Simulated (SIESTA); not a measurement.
System: La₂O₃ (space group P321).

Calculation (SIESTA 5.4.2): DFT in numerical atomic orbitals with pseudopotentials, no spin polarisation; energies at scaled volumes of the given cell, shape and fractions fixed, counted from the fit's minimum, third-order Birch-Murnaghan fit. All runs: no spin polarisation.

```tsv
setting	value
k mesh	4×4×6
occupations	Fermi–Dirac
smearing width	0.05 eV
potentials	PseudoDojo 0.4 standard, converted to PSML, two zetas on semicore shells
```

What does the calculation give for the pressure against volume, with one curve for each functional? The cases: PBEsol; LDA.

The fitted equilibrium volumes, smallest first, are LDA 23.134, PBEsol 23.568 Å³/atom. The fitted bulk moduli, smallest first, are PBEsol 96.6, LDA 103.2 GPa. For PBEsol, the pressure falls from 9.36 GPa at volume 21.74 Å³/atom to −3.49 GPa at 24.51 Å³/atom, and changes sign near 23.57 Å³/atom. For LDA, the pressure falls from 7.38 GPa at volume 21.74 Å³/atom to −5.26 GPa at 24.51 Å³/atom, and changes sign near 23.14 Å³/atom.

PBEsol:
```json
{"volume (Å³/atom)": "21.74", "pressure (GPa)": "9.36"}
{"volume (Å³/atom)": "22.20", "pressure (GPa)": "6.65"}
{"volume (Å³/atom)": "22.66", "pressure (GPa)": "4.12"}
{"volume (Å³/atom)": "23.12", "pressure (GPa)": "1.93"}
{"volume (Å³/atom)": "23.59", "pressure (GPa)": "-0.05"}
{"volume (Å³/atom)": "24.05", "pressure (GPa)": "-1.86"}
{"volume (Å³/atom)": "24.51", "pressure (GPa)": "-3.49"}
```

LDA:
```json
{"volume (Å³/atom)": "21.74", "pressure (GPa)": "7.38"}
{"volume (Å³/atom)": "22.20", "pressure (GPa)": "4.71"}
{"volume (Å³/atom)": "22.66", "pressure (GPa)": "2.21"}
{"volume (Å³/atom)": "23.12", "pressure (GPa)": "0.05"}
{"volume (Å³/atom)": "23.59", "pressure (GPa)": "-1.88"}
{"volume (Å³/atom)": "24.05", "pressure (GPa)": "-3.67"}
{"volume (Å³/atom)": "24.51", "pressure (GPa)": "-5.26"}
```

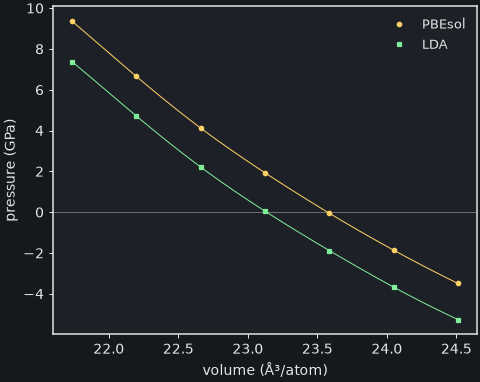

Note: mulliken charges mean little with such far-reaching orbitals; potentials made for another functional (LDA); the atomic fractions, and in a volume scan the shape, are frozen while scaling, which makes layered, chain and framework solids too stiff.

Wall time of the runs with 5 atoms in the input: LDA single point (7 runs), 2.2 to 2.9 min each; PBEsol single point (7 runs), 2.4 to 3 min each; LDA equation of state, 18 min; PBEsol equation of state, 19 min. They ran on one thread of AMD EPYC 7R43 (Zen 3). Each time covers all that its run computed. The hosts were shared with other jobs, which can slow a run.
